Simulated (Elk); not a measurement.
SmO, space group Fm-3m (No. 225), a = 5.032 Å, b = 5.032 Å, c = 5.032 Å, α = 90.00°, β = 90.00°, γ = 90.00°

| site | Wyckoff | x | y | z |
| --- | --- | --- | --- | --- |
| Sm | 4a | 0.0000 | 0.0000 | 0.0000 |
| O | 4b | 0.5000 | 0.0000 | 0.0000 |

Source: a calculation's input that goes back to an entry of the Crystallography Open Database (an earlier step may have relaxed or displaced it).

Question: Describe the coordination of Sm.

Answer: SmO6: an essentially ideal octahedron (coordination number 6, S = 0.00; next best trigonal prism, S = 16.7). Bonds: 6 × Sm–O 2.52 Å. The next neighbour, not counted, lies at 3.56 Å.

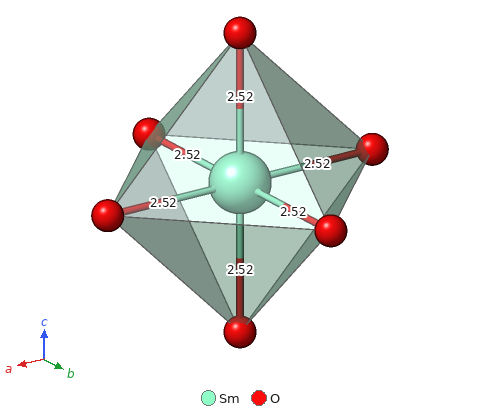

The polyhedron about Sm. Continuous shape measures are computed against ideal polyhedra (0 is ideal; above about 3 the distortion is strong).

Time and hardware: the calculation behind this (2 atoms in its input) took 2.4 min of wall time on one thread (processor not recorded).
